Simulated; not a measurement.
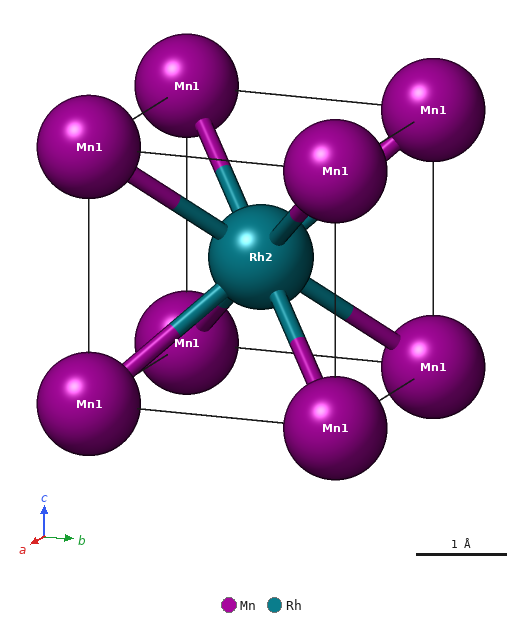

Fig. 1: The input geometry of run 1 (ball-and-stick view of the cell of the calculation, seen slightly off an axis; atoms are numbered from 1 in the order of the input). An atom can appear more than once, as a periodic image. Near neighbours in the periodic cell (some may lie outside the picture): Mn has 8 Rh at 2.56 Å; Rh has 8 Mn at 2.56 Å.

## Two runs on MnRh

System: MnRh (Pm-3m, 2 atoms in the cell).
Method of run 1: DFT r2SCAN, scalar-relativistic, plane waves, PAW, spin-polarised.

The structure derives from an entry of the Crystallography Open Database. Text and figures count atoms from 1; the logs count them from 0 in places.

## Input file, run 1
```yaml
crystal:
  lattice:
    - [2.95268, 0.0, 0.0]
    - [0.0, 2.95268, 0.0]
    - [0.0, 0.0, 2.95268]
  atoms:
    - { symbol: Mn, position: [0.0, 0.0, 0.0], spin: 4.11 }
    - { symbol: Rh, position: [0.5, 0.5, 0.5], spin: 0.55 }
basis:
  ecutwfc: 500
kpoints:
  mp_grid: { grid: [16, 16, 16] }
hamiltonian:
  xc: r2scan
scf:
  occupations: { method: gaussian, width: 0.15 }
output:
  forces: true
  stress: true
  eigenvalues: true
  populations: true
magnetization:
  spin_polarized: true
```

Launched with:
```bash
dft run input.yaml --threads 1 --pin off --max-ram 2560MiB --backend cpu --events-out ev --progress --plain --runs-dir out
```

Hardware: 1 thread of Arm Neoverse N1, 24 GiB of memory available, shared host.

## Output, shortened to warnings, some set-up lines, iterations and results (run 1)
```
Basis set: ecut = 500 eV, 619 PW (Γ), exchange–correlation on 96×96×96 points (64 copies of the dense FFT grid, shifted against one another)
Symmetry: 48 space group operations
k-points: 165 of 4096
Initial density: superposition of atomic densities (chi_scale 0.1, normalization cell)
[...]
SCF iter   1: F=—  HF=-10320.234314 eV  |F-HF|=—  |Δ(HF+E_count)|=         —  Δρ=5.34e-2 (↑5.12e-2 ↓5.34e-2)  dr2=2.32e0  dr2_τ=2.18e-2  dr2_m=1.23e-1  M=4.044 μB ∫|m|=4.100 …
SCF iter   2: F=—  HF=-10319.833287 eV  |F-HF|=—  |Δ(HF+E_count)|=   4.01e-1  Δρ=3.34e-2 (↑2.33e-2 ↓3.34e-2)  dr2=8.44e-1  dr2_τ=6.98e-3  dr2_m=1.70e-2  M=4.040 μB ∫|m|=4.200 …
SCF iter   3: F=—  HF=-10319.902158 eV  |F-HF|=—  |Δ(HF+E_count)|=   6.89e-2  Δρ=1.04e-2 (↑1.04e-2 ↓7.26e-3)  dr2=2.62e-2  dr2_τ=2.06e-3  dr2_m=5.46e-3  M=4.052 μB ∫|m|=4.276 …
SCF iter   4: F=—  HF=-10319.961874 eV  |F-HF|=—  |Δ(HF+E_count)|=         —  Δρ=6.15e-3 (↑6.15e-3 ↓5.93e-3)  dr2=9.87e-3  dr2_τ=4.89e-4  dr2_m=1.58e-3  M=4.070 μB ∫|m|=4.277 …
SCF iter   5: F=—  HF=-10319.993240 eV  |F-HF|=—  |Δ(HF+E_count)|=   3.14e-2  Δρ=4.34e-3 (↑4.34e-3 ↓3.83e-3)  dr2=5.12e-3  dr2_τ=2.75e-4  dr2_m=1.55e-4  M=4.081 μB ∫|m|=4.279 …
[... 5 lines ...]
SCF iter  11: F=—  HF=-10320.033710 eV  |F-HF|=—  |Δ(HF+E_count)|=   4.67e-7  Δρ=1.13e-5 (↑9.15e-6 ↓1.13e-5)  dr2=2.64e-8  dr2_τ=2.93e-9  dr2_m=3.58e-9  M=4.103 μB ∫|m|=4.293 …
SCF iter  12: F=—  HF=-10320.033710 eV  |F-HF|=—  |Δ(HF+E_count)|=   3.27e-7  Δρ=6.23e-6 (↑6.23e-6 ↓6.09e-6)  dr2=1.95e-8  dr2_τ=1.04e-9  dr2_m=4.47e-10  M=4.103 μB …
SCF iter  13: F=—  HF=-10320.033710 eV  |F-HF|=—  |Δ(HF+E_count)|=   4.86e-8  Δρ=2.90e-6 (↑2.90e-6 ↓2.66e-6)  dr2=2.23e-9  dr2_τ=1.79e-10  dr2_m=3.80e-10  M=4.103 μB …
SCF iter  14: F=-10320.033710 eV  HF=-10320.033710 eV  |F-HF|=1.21e-9  |Δ(HF+E_count)|=   6.87e-8  Δρ=1.58e-6 (↑1.58e-6 ↓1.15e-6)  dr2=1.72e-9  dr2_τ=1.83e-11  dr2_m=6.00e-11 …
SCF 1 converged in 14 iterations: F = -10320.033710 eV  dr2 = 1.72e-9
this state was not tested for a lower state beside it, because the mixer in use, unlike msr1, does not test its closes by its own steps (another_mixer; see scf.mixing.algorithm and scf.lower_state_search)
SCF converged after 14 iterations
Magnetization: 4.1031 μB (18.0515 up, 13.9485 down)
Absolute magnetization: 4.2877 μB (∫|ρ↑−ρ↓|, with the PAW one-centre terms)
Spin contamination: 0.1801 ħ² per cell (⟨S²⟩ above its minimum at these occupations)
Per-site moments (μB) at R_I (Å): [(3.5692770695925566, 1.0548020543140724), (0.5202406136636047, 1.0548020543140724)]
Free energy (F): -10320.033710 eV
Harris-Foulkes:  -10320.033710 eV  (|F-HF|=1.21e-9)
Internal energy: -10320.018426 eV  (E = F + TS)
E sigma→0 (E₀):  -10320.026068 eV
Entropy (-TS):   -0.015284 eV (-7.642 meV/atom)
Fermi energy:    20.327677 eV
--- Per-component energies (eV) ---
  E_band       = -305.408847
  E_kinetic    = 878.665958
  E_local      = -3256.985032  (includes V_loc(G=0)·N_el)
  E_nonlocal   = 603.639811
  E_hartree    = 1253.573594
  E_xc         = -327.513636
  E_vxc        = -477.457762  (∫ρ·V_xc dr)
  E_paw        = -4917.375449  (= ΣΔE_a)
  E_vpaw       = -593.071253  (= ΣTr[D̂ρ^β])
  E_aug_tail   = 0.000636  (compensation charges beyond the density's cutoff)
  E_vtau       = 32.653064  (kinetic-family band-sum trace: ∫τ·v_τ [+ j·A + Jᵃ·Aᵃ] dr)
  E_ewald      = -4553.371305
  E_core_change = -0.653003  (= ΣΔE_core)
  E_smearing   = -0.015284  (= −TS)
  E_closure    = -0.000000  (closes the sum)
  Σ components = -10320.033710   (vs F -10320.033710, Δ=0.00e0)
--- Forces (eV/Å), atoms counted from 1 ---
  atom   1  Mn    -0.00000000    -0.00000000    -0.00000000
  atom   2  Rh     0.00000000    -0.00000000     0.00000000
  max |Σ_I F_I| component: 3.52e-29 eV/Å
--- Stress (GPa, compression-positive) ---
       15.971216       0.000000       0.000000
        0.000000      15.971216       0.000000
        0.000000       0.000000      15.971216
  P = ⅓ Tr σ = 15.9712 GPa (159.712 kbar)
--- Löwdin populations: 2 sites ---
  site symbol       q [e]    m [muB]
     0     Mn     14.4455     3.7237
     1     Rh     17.2538     0.4556
  spilling = 0.009396 (of n_electrons = 32.000000)
```

Run 2 used a changed input.

## The two runs side by side

| quantity | run 1 | run 2 |
| --- | --- | --- |
| outcome | converged | converged |
| free energy per atom (eV) | −5160.0169 | −5160.0430 |
| energy per atom, smearing taken to zero (eV) | −5160.0130 | −5160.0388 |
| gap on the mesh (eV) | 0.00 | 0.00 |
| net moment of the cell (μB) | 4.10 | 4.13 |
| absolute moment of the cell (μB) | 4.29 | 4.33 |
| pressure (GPa) | 15.97 | 8.50 |
| volume per atom (Å³) | 12.87 | 13.27 |
| largest force (eV/Å) | 0.000 | 0.000 |
| SCF iterations | 14 | 14 |
| irreducible k-points | 165 | 405 |
| plane waves at Γ | 619 | 699 |
| wall time (shared host) | 73 s | 2.9 min |

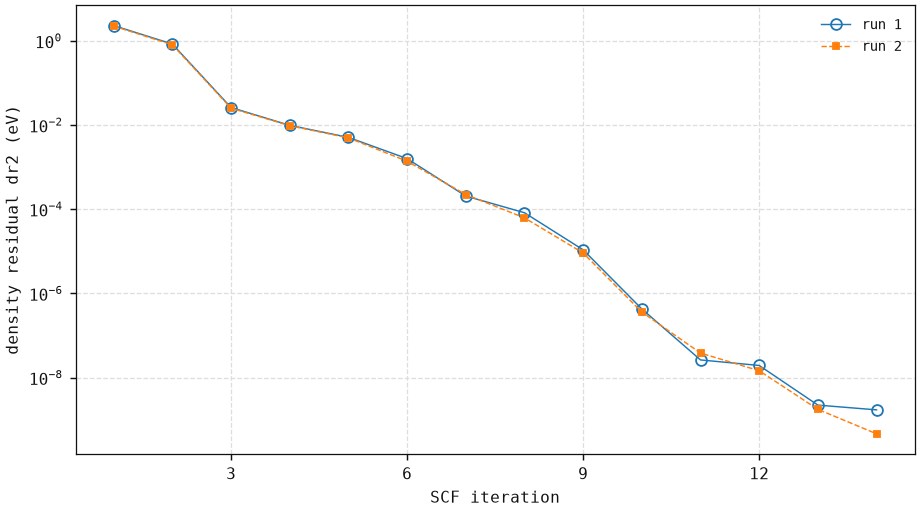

Fig. 2: Convergence of the two runs: density residual dr2 against the SCF iteration. Run 1 takes 14 iterations in all, and run 2 takes 14.

Which change of the input explains these differences?

The change (lines with − go, lines with + come):
```diff
-    - [0.0, 0.0, 2.95268]
+    - [0.0, 0.0, 3.044]
```

With the same functional and potentials, run 2 lies 26.1 meV per atom lower. The pressure goes from 15.97 to 8.50 GPa. The volume per atom goes from 12.87 to 13.27 Å³. The number of SCF iterations is the same. The irreducible k-points go from 165 to 405. The plane waves at Γ go from 619 to 699. On the same kind of shared host run 2 took about 2.4 times as long.

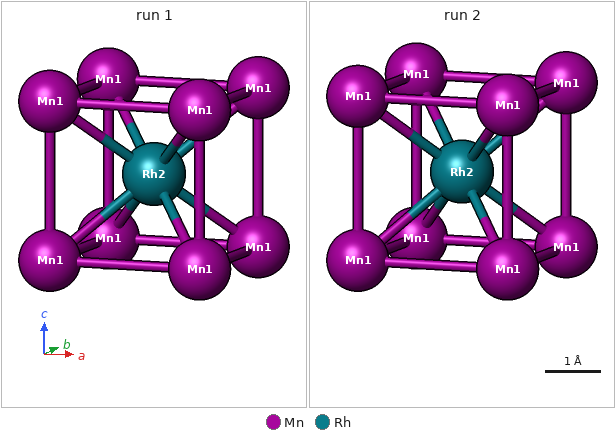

Fig. 3: The two input geometries at one scale (ball-and-stick view of the cell of the calculation, seen slightly off an axis). No atom moves by more than 0.005 Å relative to the cell. The volume changes by +3.1 %, with a = b stay at 2.953 Å, c 2.953 → 3.044 Å (+3.1 %). Among the contacts that change: Mn1–Mn1 2.953 → 3.044 Å, Rh2–Rh2 2.953 → 3.044 Å, Mn1–Rh2 2.557 → 2.584 Å.

## Output, shortened to warnings, some set-up lines, iterations and results (run 2)
```
Basis set: ecut = 500 eV, 699 PW (Γ), exchange–correlation on 96×96×96 points (64 copies of the dense FFT grid, shifted against one another)
Symmetry: 16 space group operations
k-points: 405 of 4096
Initial density: superposition of atomic densities (chi_scale 0.1, normalization cell)
[...]
SCF iter   1: F=—  HF=-10320.290618 eV  |F-HF|=—  |Δ(HF+E_count)|=         —  Δρ=5.13e-2 (↑4.90e-2 ↓5.13e-2)  dr2=2.25e0  dr2_τ=2.14e-2  dr2_m=1.12e-1  M=4.070 μB ∫|m|=4.129 …
SCF iter   2: F=—  HF=-10319.915040 eV  |F-HF|=—  |Δ(HF+E_count)|=   3.76e-1  Δρ=3.20e-2 (↑2.27e-2 ↓3.20e-2)  dr2=8.11e-1  dr2_τ=6.49e-3  dr2_m=1.62e-2  M=4.057 μB ∫|m|=4.229 …
SCF iter   3: F=—  HF=-10319.969967 eV  |F-HF|=—  |Δ(HF+E_count)|=   5.49e-2  Δρ=9.82e-3 (↑9.82e-3 ↓7.03e-3)  dr2=2.53e-2  dr2_τ=1.88e-3  dr2_m=4.92e-3  M=4.070 μB ∫|m|=4.312 …
SCF iter   4: F=—  HF=-10320.021380 eV  |F-HF|=—  |Δ(HF+E_count)|=         —  Δρ=5.93e-3 (↑5.93e-3 ↓5.40e-3)  dr2=9.70e-3  dr2_τ=4.50e-4  dr2_m=9.81e-4  M=4.092 μB ∫|m|=4.315 …
SCF iter   5: F=—  HF=-10320.049779 eV  |F-HF|=—  |Δ(HF+E_count)|=   2.84e-2  Δρ=4.20e-3 (↑4.20e-3 ↓3.66e-3)  dr2=4.98e-3  dr2_τ=2.65e-4  dr2_m=1.21e-4  M=4.103 μB ∫|m|=4.318 …
[... 5 lines ...]
SCF iter  11: F=—  HF=-10320.085940 eV  |F-HF|=—  |Δ(HF+E_count)|=   2.16e-7  Δρ=1.13e-5 (↑1.02e-5 ↓1.13e-5)  dr2=3.85e-8  dr2_τ=3.30e-9  dr2_m=4.66e-9  M=4.126 μB ∫|m|=4.332 …
SCF iter  12: F=—  HF=-10320.085940 eV  |F-HF|=—  |Δ(HF+E_count)|=   1.19e-7  Δρ=5.58e-6 (↑4.77e-6 ↓5.58e-6)  dr2=1.46e-8  dr2_τ=8.11e-10  dr2_m=6.10e-10  M=4.126 μB …
SCF iter  13: F=—  HF=-10320.085940 eV  |F-HF|=—  |Δ(HF+E_count)|=   9.43e-8  Δρ=2.63e-6 (↑2.63e-6 ↓2.06e-6)  dr2=1.77e-9  dr2_τ=1.01e-10  dr2_m=4.61e-10  M=4.126 μB …
SCF iter  14: F=-10320.085940 eV  HF=-10320.085940 eV  |F-HF|=2.18e-10  |Δ(HF+E_count)|=   3.72e-8  Δρ=1.18e-6 (↑8.66e-7 ↓1.18e-6)  dr2=4.64e-10  dr2_τ=2.59e-11  …
SCF 1 converged in 14 iterations: F = -10320.085940 eV  dr2 = 4.64e-10
this state was not tested for a lower state beside it, because the mixer in use, unlike msr1, does not test its closes by its own steps (another_mixer; see scf.mixing.algorithm and scf.lower_state_search)
SCF converged after 14 iterations
Magnetization: 4.1264 μB (18.0632 up, 13.9368 down)
Absolute magnetization: 4.3260 μB (∫|ρ↑−ρ↓|, with the PAW one-centre terms)
Spin contamination: 0.1942 ħ² per cell (⟨S²⟩ above its minimum at these occupations)
Per-site moments (μB) at R_I (Å): [(3.626238301293077, 1.0657872582345527), (0.4922865276962494, 1.0657872582345527)]
Free energy (F): -10320.085940 eV
Harris-Foulkes:  -10320.085940 eV  (|F-HF|=2.18e-10)
Internal energy: -10320.069192 eV  (E = F + TS)
E sigma→0 (E₀):  -10320.077566 eV
Entropy (-TS):   -0.016748 eV (-8.374 meV/atom)
Fermi energy:    19.547625 eV
--- Per-component energies (eV) ---
  E_band       = -327.186743
  E_kinetic    = 876.944705
  E_local      = -3326.402359  (includes V_loc(G=0)·N_el)
  E_nonlocal   = 603.898477
  E_hartree    = 1277.790610
  E_xc         = -326.775315
  E_vxc        = -476.383834  (∫ρ·V_xc dr)
  E_paw        = -4917.571036  (= ΣΔE_a)
  E_vpaw       = -593.438232  (= ΣTr[D̂ρ^β])
  E_aug_tail   = 0.000613  (compensation charges beyond the density's cutoff)
  E_vtau       = 32.613112  (kinetic-family band-sum trace: ∫τ·v_τ [+ j·A + Jᵃ·Aᵃ] dr)
  E_ewald      = -4507.301885
  E_core_change = -0.653003  (= ΣΔE_core)
  E_smearing   = -0.016748  (= −TS)
  E_closure    = 0.000000  (closes the sum)
  Σ components = -10320.085940   (vs F -10320.085940, Δ=0.00e0)
--- Forces (eV/Å), atoms counted from 1 ---
  atom   1  Mn    -0.00000000     0.00000000     0.00000000
  atom   2  Rh     0.00000000    -0.00000000    -0.00000000
  max |Σ_I F_I| component: 9.05e-29 eV/Å
--- Stress (GPa, compression-positive) ---
       10.011263      -0.000000       0.000000
       -0.000000      10.011263      -0.000000
        0.000000      -0.000000       5.473416
  P = ⅓ Tr σ = 8.4986 GPa (84.986 kbar)
--- Löwdin populations: 2 sites ---
  site symbol       q [e]    m [muB]
     0     Mn     14.4290     3.7795
     1     Rh     17.2700     0.4230
  spilling = 0.009408 (of n_electrons = 32.000000)
```

For both runs: The electronic state found may not be the lowest one. Warnings: the state was not tested for a lower one. For run 1: The cell is under a pressure of 16.0 GPa at this level, so it is not at its equilibrium volume. For run 2: The cell is under a pressure of 8.5 GPa at this level, so it is not at its equilibrium volume.
